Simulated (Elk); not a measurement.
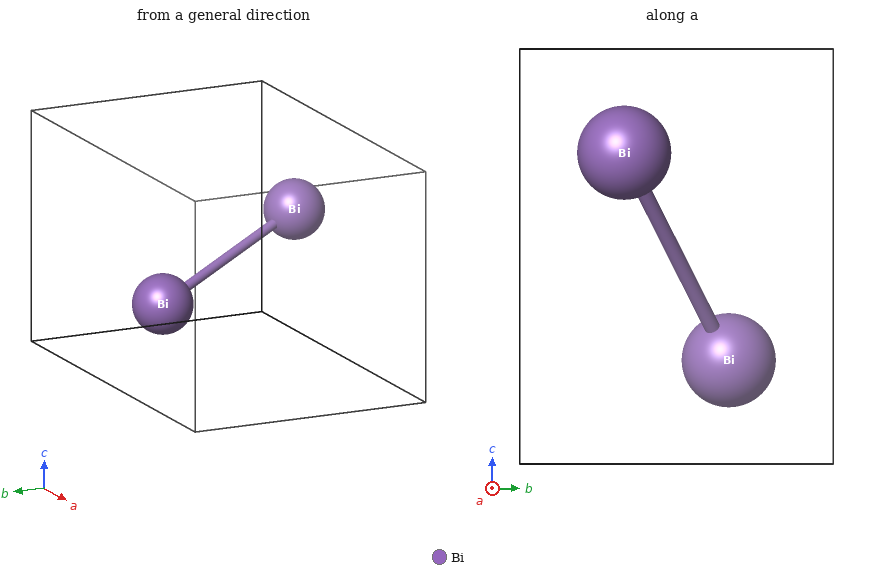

Ball-and-stick representation of a periodic structure, projected from a general direction and along the a axis. One conventional unit cell is outlined, and atoms on its boundary appear in each equivalent place.

**Count the atoms in the cell.**

2 (bismuth), counting shared atoms by their share.

**Which of the Bravais lattices applies?**

Primitive hexagonal.

**What is the Hermann-Mauguin symbol of the space group?**

P6_3/mmc (No. 194), with Bi on 2c.

**What extended units do the bonds make?**

The bonds build a three-dimensional framework.

It goes back to a measured structure from the Crystallography Open Database. The cell was then strained or its atoms displaced on purpose. It went into a calculation with Elk.

Run time: the Elk run behind this (2 atoms in its input) took 54 s of wall time on one thread of Arm Neoverse N1. The command was `OMP_NUM_THREADS=1 elk`. The host was shared with other jobs.
